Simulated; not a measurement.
**Single-point calculation, with input and output: NbGa$_{15}$O$_{24}$ (part 1 of 2)**

The run: single-point calculation of NbGa$_{15}$O$_{24}$ (defect cell, 40 atoms in the cell). Method and program: DFT PBE, scalar-relativistic, plane waves, PAW, spin-polarised.

The structure derives from a Materials Project entry.

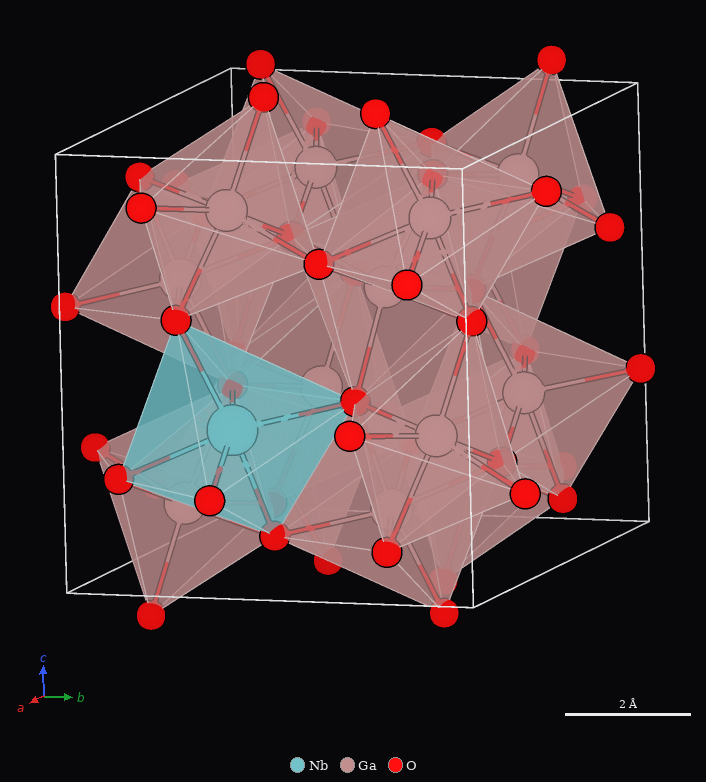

**Figure 1.** The input geometry (polyhedral view of the cell of the calculation, seen slightly off an axis; polyhedra are completed across the faces of the cell).

Summary:

- outcome: converged
- electrons treated: 352
- free energy: −74926.9747 eV
- Fermi energy: 13.498 eV
- gap on the k-point mesh: none (metallic)
- net moment of the cell: 1.81 μB
- integrated absolute moment: 1.90 μB
- largest force (length of the vector): 0.025 eV/Å
- hardware: 4 threads of Intel Xeon @ 2.50GHz (Skylake/Cascade Lake), 64 GiB of memory available, shared host
- wall time: 2.3 min (CPU time 8.8 min)
- peak memory: 2.7 GiB

Notes on the run: the state was not tested for a lower one.

Input:
```yaml
crystal:
  lattice:
    - [-4.997398, -2.885249, 4.48355]
    - [4.997398, -2.885249, 4.48355]
    - [0.0, 5.770499, 4.48355]
  atoms:
    - { symbol: Nb, position: [0.8540975157, 0.3542765343, 0.3546481116], spin: 0.79 }
    - { symbol: Ga, position: [0.3553539508, 0.8552979565, 0.3583709935] }
    - { symbol: Ga, position: [0.3551616468, 0.3579555204, 0.8558915474] }
    - { symbol: Ga, position: [0.8578253037, 0.8554996393, 0.8557013006] }
    - { symbol: Ga, position: [0.6378096396, 0.1379573647, 0.1383597905] }
    - { symbol: Ga, position: [0.1461873749, 0.6487426263, 0.142156588] }
    - { symbol: Ga, position: [0.1485869592, 0.1417662531, 0.6467158603] }
    - { symbol: Ga, position: [0.6416039638, 0.6463325455, 0.649154783] }
    - { symbol: Ga, position: [0.1487148458, 0.1411476044, 0.1429789743] }
    - { symbol: Ga, position: [0.6424107571, 0.6488731036, 0.141543829] }
    - { symbol: Ga, position: [0.6410251736, 0.1425633793, 0.6492684718] }
    - { symbol: Ga, position: [0.1438220928, 0.6439634917, 0.6443636875] }
    - { symbol: Ga, position: [0.3556837043, 0.3579976103, 0.3555980412], spin: 0.01 }
    - { symbol: Ga, position: [0.8550406522, 0.8558193567, 0.3584049788], spin: 0.01 }
    - { symbol: Ga, position: [0.8578536791, 0.3551910167, 0.8562160835], spin: 0.01 }
    - { symbol: Ga, position: [0.3545837077, 0.8547546025, 0.8551276662] }
    - { symbol: O, position: [0.7428467471, 0.4030435968, 0.0926728746] }
    - { symbol: O, position: [0.2514910458, 0.8997437755, 0.0981242657] }
    - { symbol: O, position: [0.2494758403, 0.4013628019, 0.598922848] }
    - { symbol: O, position: [0.751109122, 0.9052547267, 0.6005277022], spin: 0.01 }
    - { symbol: O, position: [0.9028725021, 0.0922991532, 0.2434155181] }
    - { symbol: O, position: [0.4051212439, 0.6001217699, 0.2516522343], spin: 0.01 }
    - { symbol: O, position: [0.3995954251, 0.09773703, 0.7520371358] }
    - { symbol: O, position: [0.9012260893, 0.5985203188, 0.7500326282] }
    - { symbol: O, position: [0.5921617708, 0.2430032511, 0.4034306441] }
    - { symbol: O, position: [0.0983674669, 0.7496233492, 0.401769589] }
    - { symbol: O, position: [0.0999768126, 0.2512556834, 0.9056888517], spin: 0.01 }
    - { symbol: O, position: [0.5975695122, 0.7516546064, 0.9001439672] }
    - { symbol: O, position: [0.2470129767, 0.0977582247, 0.4007546499] }
    - { symbol: O, position: [0.7452791581, 0.6111965966, 0.4066831561], spin: 0.01 }
    - { symbol: O, position: [0.7488809405, 0.0960866577, 0.9028033302] }
    - { symbol: O, position: [0.2511582428, 0.5993784322, 0.9007535152] }
    - { symbol: O, position: [0.4022427991, 0.2490247985, 0.0964965075] }
    - { symbol: O, position: [0.900212972, 0.7471587555, 0.0981664368] }
    - { symbol: O, position: [0.9061160185, 0.2454226354, 0.6116294329], spin: 0.01 }
    - { symbol: O, position: [0.4001985324, 0.7513037531, 0.599787266] }
    - { symbol: O, position: [0.111062747, 0.4062737145, 0.2458529143], spin: 0.01 }
    - { symbol: O, position: [0.5959490438, 0.9023885436, 0.2494249838] }
    - { symbol: O, position: [0.5976130633, 0.4003662308, 0.7475554848] }
    - { symbol: O, position: [0.0992396064, 0.9003554604, 0.7517092535] }
magnetization:
  spin_polarized: true
basis:
  ecutwfc: 420
  fft_grid_basis: typed
kpoints:
  mp_grid: { grid: [3, 3, 3] }
hamiltonian:
  xc: pbe
  pseudopotentials: { kind: paw }
scf:
  occupations: { method: gaussian, width: 0.05 }
  n_extra_bands: 15
output:
  forces: true
  stress: false
  eigenvalues: true
  bader: false
  write_density: false
  volumetric_format: npy
  populations: true
  band_densities:
    - { e_range: [-0.25, 0.25] }
    - { e_range: [-1.2, 0.0] }
    - { e_range: [0.0, 1.2] }
  dos:
    e_range: [-30, 8]
    de: 0.02
    method: { smearing: { sigma: 0.03, scheme: gaussian } }
    projected: { site_lists: { Ga: [Ga], Nb: [Nb], O: [O] } }
checkpoint:
  read: start.run
  write: ck
  compress: false
  write_wavefunctions: false
  write_every: 100000
```

Launched with:
```bash
dft run input.yaml --threads 4 --pin off --max-ram 10240MiB --backend cpu --events-out ev --progress --plain --runs-dir out
```

The program's output:
```
Warning: the band count 191 (scf.n_extra_bands) hosts the net moment |M| = 0.8800 μB (N_el = 352) but caps the reachable moment at 2·n_bands − N_el = 30.0000 μB, below the 217 bands that the automatic rule leaves for it — a moment growing past the seed, or the majority channel's smearing tail, pins there with fewer empty majority states than that count leaves; raise or omit scf.n_extra_bands unless the cap is intended
Warning: checkpoint.read: spin seed differs: saved 7e8a8132b2b1…, current cffd16bd2a77…; the loaded state replaces the seed-built initial guess (but the starting_ns of a DFT+U solve that opens without the state's occupation matrices), so the run may converge into the producing seed's basin, or, where the symmetry group that follows from this deck's starting moments and starting_ns does not hold the saved magnetisation, lose that magnetisation at its first build. Where atoms have moved since the state was saved, this difference can also decide whether moments are moved with them. A self-consistent run of this deck without the state starts from its starting moments and, under a DFT+U term, its starting_ns
scf.n_extra_bands = 15 over 176 filled bands (N_el = 352.0): the run solves 191 bands
Engine: dft, x86_64-unknown-linux-gnu
Pseudopotentials: kind: paw
Pseudopotential: Nb, paw, valence charge 13, recommended cutoff 420 eV (normal), Nb.paw
Pseudopotential: Ga, paw, valence charge 13, recommended cutoff 420 eV (normal), Ga.paw
Pseudopotential: O, paw, valence charge 6, recommended cutoff 420 eV (normal), O.paw
Functional definition: PBE
  parameter kappa = 0.804
  parameter beta = 0.06672455060314922
  exchange = pbe_x(kappa = kappa, mu = beta*pi^2/3)
  correlation = pbe_c(beta = beta)
Crystal: 40 atoms, lattice volume = 387.883 Å³
Basis set: ecut = 420 eV, 7599 PW (Γ), exchange–correlation on 100×100×100 points (8 copies of the dense FFT grid, shifted against one another)
Bands: 191, of which v1, the nominal top of the filled ones, is band 176 counted from 1 (175 counted from 0)
Symmetry: 1 space group operations
Space group: P1 (ITA 1), of the structure as read, at distance tolerance 7.3e-5 Å
Magnetic group: BNS 1.1 (UNI 1), of the structure as read, at distance tolerance 7.3e-5 Å
k-points: 14 of 27 (time reversal used)
Non-local potential: Nb, projectors of the file, l = 0: 3, l = 1: 2, l = 2: 2, l = 3: 1
Non-local potential: Ga, projectors of the file, l = 0: 2, l = 1: 2, l = 2: 3, l = 3: 1
Non-local potential: O, projectors of the file, l = 0: 2, l = 1: 2, l = 2: 1
PAW form: soft (Blöchl's): semilocal exchange-correlation on the pseudo side does not see the compensation charge
PAW one-centre angular grid: Nb, 590 points (default); XC on 64 Gauss nodes
PAW one-centre angular grid: Ga, 590 points (default); XC on 64 Gauss nodes
PAW one-centre angular grid: O, 110 points (default); XC on 64 Gauss nodes
Initial density: read from a saved state, or passed on in memory by an earlier SCF of this step, an earlier step, the calling program or the single point that the run made first
Stability of the state it starts from, as read at its close in the collinear treatment: not read negative (Ritz values of 1 − χ₀K, real part plus size of imaginary part, from 0.95 to 1.0, by its mixing steps under no symmetry); its run was given moments
Starting moments: Σ|m| = 0.88 μB on 10 of 40 sites; this step starts from the density that it was given
Initial wavefunctions: pseudopotential atomic-orbital guess
Functional: x = pbe(κ = 0.804, μ = 0.2195149727645171), c = pbe(β = 0.06672455060314922)
iter 1 solved again at ethr=2.43e-8 eV; its pass at ethr=3.10e-3 eV (dr2=8.55e-5 eV) is discarded
SCF iter   1: F=—  HF=-74926.974678 eV  |F-HF|=—  |Δ(HF+E_count)|=         —  Δρ=3.05e-7 (↑3.05e-7 ↓2.27e-7)  dr2=1.10e-9  dr2_m=2.97e-11  M=1.815 μB ∫|m|=1.907 μB  β_m=0.30  ethr=2.43e-8  ⟨swp⟩=4.0  Hψ=36925  notcnv=0
eigensolver tolerance schedule: the retry pair's looser diagonalisation over-reported the residual by 77459.40 of it (diagonalisation noise at 1.54 of the residual, at the tolerance the schedule requests for it); recorded, not acted on — ethr = c·dr2/N_el stays at c = 1.0e-1
preconditioner: auto → Kerker (q_TF=auto, 2.685 Å⁻¹)  [metal: Δε(μ)=0.032 eV  Ē_g=15.675 eV  σ=0.050 eV  W_gap=0.34  n_scr=134 (ndim 8)  ℏωp=35.3 eV  f_vac=0.015  D(μ)=8.69/eV (n_scr^D=62)]
spin=Collinear: Kerker preconditioning applied to the charge; magnetization (m = ρ↑ − ρ↓) channel mixes plain (no charge-response kernel on spin).
SCF iter   2: F=-74926.974678 eV  HF=-74926.974678 eV  |F-HF|=2.91e-11  |Δ(HF+E_count)|=   6.40e-8  Δρ=1.64e-7 (↑1.64e-7 ↓1.50e-7)  dr2=2.92e-10  dr2_m=1.64e-12  M=1.815 μB ∫|m|=1.907 μB  ethr=1.00e-12  ⟨swp⟩=7.2  Hψ=21062  notcnv=0
SCF 1 converged in 2 iterations: F = -74926.974678 eV  dr2 = 2.92e-10
  greatest PAW one-centre occupation: 0.998 electrons in one spin orbital (limit 2), on the Nb atom at site 0 (counted from 0), in its partial waves of l = 0
NSCF: frozen V_eff on 14 k-points
SCF converged after 2 iterations
Magnetization: 1.8147 μB (176.9073 up, 175.0927 down)
Absolute magnetization: 1.8991 μB (∫|ρ↑−ρ↓|, with the PAW one-centre terms)
Spin contamination: 0.0382 ħ² per cell (⟨S²⟩ above its minimum at these occupations)
Per-site moments (μB) at R_I (Å): [(0.7932646520730109, 0.8415367634452822), (0.0004010884111341312, 0.7898478466382642), (0.00040133499470336334, 0.789885721950434), (0.00040077662105028947, 0.789847243283796), (0.0007715661686623249, 0.7794808249726807), (0.004801691872657518, 0.7869594423766367), (0.0048055929838585944, 0.7869060145451837), (0.004811322706542003, 0.7869517992042474), (0.0020548227853604455, 0.7873744394307866), (0.0020650461887553127, 0.7873818446323856), (0.002068871239293959, 0.787400559593874), (0.0013735263868330256, 0.795089305083562), (0.007507240090828159, 0.7899076715284725), (0.007497553810863866, 0.7899063893872319), (0.007509212201201004, 0.7898776999664214), (0.000488613082763065, 0.7933556918204481), (0.004584545744936719, 0.7898776999664214), (0.0016311300421131608, 0.7886298064279876), (0.0035949252301791398, 0.795092584958592), (0.005340150115254543, 0.787400559593874), (0.004548805963896671, 0.7899063893872319), (0.005337106714211089, 0.7873818446323856), (0.0016379883387495895, 0.7886759070429371), (0.0036026484399576185, 0.7950963826338378), (0.004530012593160575, 0.7899076715284725), (0.003600258072773687, 0.795089305083562), (0.0053371028903114485, 0.7873744394307866), (0.001635758482052993, 0.7886158126573823), (0.003121317296509032, 0.79558649320011), (0.012787132310833232, 0.7869517992042474), (0.0034507277519535496, 0.7794808249726807), (0.0030648535097504968, 0.789885721950434), (0.0034488658534705865, 0.7795002023000172), (0.003121728384606793, 0.7956020518984291), (0.012851931320726115, 0.7869060145451837), (0.003065864833181421, 0.7898478466382642), (0.012806733061521995, 0.7869594423766367), (0.003444257780567499, 0.7795015654166334), (0.0031259707713236352, 0.7955731708512411), (0.0030669730401263803, 0.789847243283796)]
Free energy (F): -74926.974678 eV
Harris-Foulkes:  -74926.974678 eV  (|F-HF|=2.91e-11)
Internal energy: -74926.963817 eV  (E = F + TS)
E sigma→0 (E₀):  -74926.969247 eV
Entropy (-TS):   -0.010861 eV (-0.272 meV/atom)
Fermi energy:    13.498015 eV
--- Per-component energies (eV) ---
  E_band       = 24.223085
  E_kinetic    = 6391.090344
  E_local      = -33126.397324  (includes V_loc(G=0)·N_el)
  E_nonlocal   = 7782.037777
  E_hartree    = 14853.557414
  E_xc         = -2967.603427
  E_vxc        = -3331.657924  (∫ρ·V_xc dr)
  E_paw        = -36858.811196  (= ΣΔE_a)
  E_vpaw       = -7398.023088  (= ΣTr[D̂ρ^β])
  E_aug_tail   = 0.058509  (compensation charges beyond the density's cutoff)
  E_ewald      = -31000.895913
  E_smearing   = -0.010861  (= −TS)
  E_closure    = 0.000000  (closes the sum)
  Σ components = -74926.974678   (vs F -74926.974678, Δ=0.00e0)
--- Forces (eV/Å), atoms counted from 1 ---
  atom   1  Nb    -0.00113652    -0.00086544     0.00076487
  atom   2  Ga    -0.01535593    -0.01812912     0.00576990
  atom   3  Ga    -0.00624818     0.02351885     0.00684755
  atom   4  Ga     0.02262209    -0.00376781     0.00644958
  atom   5  Ga     0.00042717    -0.00061095    -0.00504987
  atom   6  Ga    -0.00605559    -0.00081951    -0.00146357
  atom   7  Ga     0.00213804     0.00674848    -0.00007505
  atom   8  Ga     0.00304147    -0.00465451    -0.00013474
  atom   9  Ga    -0.00162654    -0.00776123     0.00067889
  atom  10  Ga     0.00600228     0.00115645     0.00064040
  atom  11  Ga    -0.00441074     0.00555449     0.00095013
  atom  12  Ga     0.00027337     0.00112479     0.01201568
  atom  13  Ga    -0.00597835    -0.01867424    -0.00851532
  atom  14  Ga     0.01881412     0.00261977    -0.00796021
  atom  15  Ga    -0.01298382     0.01496630    -0.00667433
  atom  16  Ga    -0.00040504     0.00140632     0.00806028
  atom  17  O      0.00546870    -0.00037631     0.00458674
  atom  18  O     -0.00071994     0.00532886    -0.00503551
  atom  19  O      0.01157212    -0.00098892    -0.00386140
  atom  20  O     -0.00772749     0.00211321    -0.00073001
  atom  21  O     -0.00378723    -0.00384465     0.00453047
  atom  22  O      0.00653101     0.00661532    -0.00037707
  atom  23  O      0.00375337    -0.00295675    -0.00532923
  atom  24  O     -0.00578406    -0.01036827    -0.00385273
  atom  25  O     -0.00150676     0.00614422     0.00399957
  atom  26  O     -0.00552228     0.01023137    -0.00341465
  atom  27  O      0.00212362    -0.00917444    -0.00150776
  atom  28  O     -0.00427537    -0.00332612    -0.00545924
  atom  29  O     -0.00077895     0.00723160     0.00144144
  atom  30  O      0.00623730     0.00065792     0.00918311
  atom  31  O     -0.00082810    -0.00894317    -0.00255860
  atom  32  O      0.00005888    -0.00225788    -0.00643612
  atom  33  O      0.00756763     0.00353816    -0.00171572
  atom  34  O     -0.00539820    -0.00375397     0.00114957
  atom  35  O     -0.00327653     0.00360376     0.00835348
  atom  36  O      0.00128389     0.00038444    -0.00660283
  atom  37  O     -0.00190011    -0.00488608     0.00918709
  atom  38  O     -0.00668155     0.00594645    -0.00184873
  atom  39  O      0.00584548    -0.00268710     0.00065180
  atom  40  O     -0.00137336    -0.00004412    -0.00665537
  max |Σ_I F_I| component: 2.50e-6 eV/Å
--- Band table (eV; the first three rows and the last of 28) ---
```
